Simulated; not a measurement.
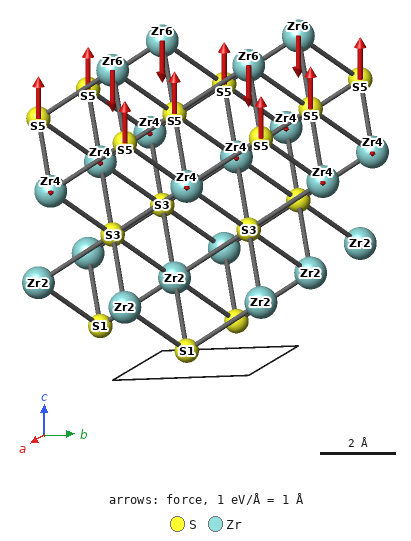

Starting geometry of a slab of composition ZrS (cut from the Fm-3m phase) with the computed forces as red arrows. The picture is a ball-and-stick view of the cell of the calculation, outlined in the plane, without the vacuum, seen slightly off an axis.

Case: clean slab, lower half held. The slab is the (1 1 1) face of ZrS. 3 atoms are held fixed.

Theory: DFT PBE, scalar-relativistic, plane waves, PAW.

Input
```yaml
crystal:
  lattice:
    - [3.6971220907, 0.0, 0.0]
    - [-1.8485610453, 3.2018016514, 0.0]
    - [0.0, 0.0, 24.5467188658]
  atoms:
    - { symbol: S, position: [0.3333333333, 0.6666666667, 0.3462784597] }
    - { symbol: Zr, position: [0.6666666667, 0.3333333333, 0.4077670758] }
    - { symbol: S, position: [0.0, 0.0, 0.4692556919] }
    - { symbol: Zr, position: [0.3333333333, 0.6666666667, 0.5307443081] }
    - { symbol: S, position: [0.6666666667, 0.3333333333, 0.5922329242] }
    - { symbol: Zr, position: [0.0, 0.0, 0.6537215403] }
basis:
  ecutwfc: 420
kpoints:
  mp_grid: { grid: [9, 9, 1] }
hamiltonian:
  xc: pbe
scf:
  occupations: { method: gaussian, width: 0.1 }
output:
  forces: true
  eigenvalues: true
  write_density: true
  write_potential: true
  elf: true
  volumetric_format: npy
relax:
  adjacent_minimum: "off"
  f_tol: 0.03
  max_steps: 70
  constraints: [{ sites: [0, 1, 2] }]
efield:
  axis: 3
  dipole_correction: true
  ramp_width: 0.04
```

Run as
```bash
dft run input.yaml --threads 2 --pin off --max-ram 5120MiB --backend cpu --events-out ev --progress --plain --runs-dir out
```

> Is this structure relaxed? If not, where do the atoms go?

It isn't relaxed: the largest force vector, on S atoms, is 1.17 eV/Å. The final displacements follow the starting forces only in part (cosine between the two patterns 0.74). The largest move is that of Zr6, 0.25 Å along the normal (−c). By element the largest moves are Zr 0.25 Å, S 0.03 Å. The cell doesn't change. Some distances before and after: Zr4–Zr6 3.697 → 3.441 Å, S5–Zr6 2.614 → 2.462 Å, S3–Zr4 2.614 → 2.654 Å, Zr4–S5 2.614 → 2.593 Å. Bond angles that change, for instance: Zr6–S5–Zr6 90.0° → 97.3°, S5–Zr6–S5 90.0° → 97.3°, Zr4–S5–Zr6 180.0° → 175.3°. Over 4 accepted moves (5 points after the start) the energy falls by 0.190 eV per cell of the calculation. The largest force component left free by the constraints goes from 1.2 to 0.0048 eV/Å. 1 step only repeated the SCF at the same geometry.

Cost: a run of the PBE relaxation behind this (6 atoms in its input) took 19 s on 2 threads of Intel Xeon 6975P-C (Granite Rapids), with a peak memory of 0.57 GiB. The host was shared with other jobs. The program was a development build.
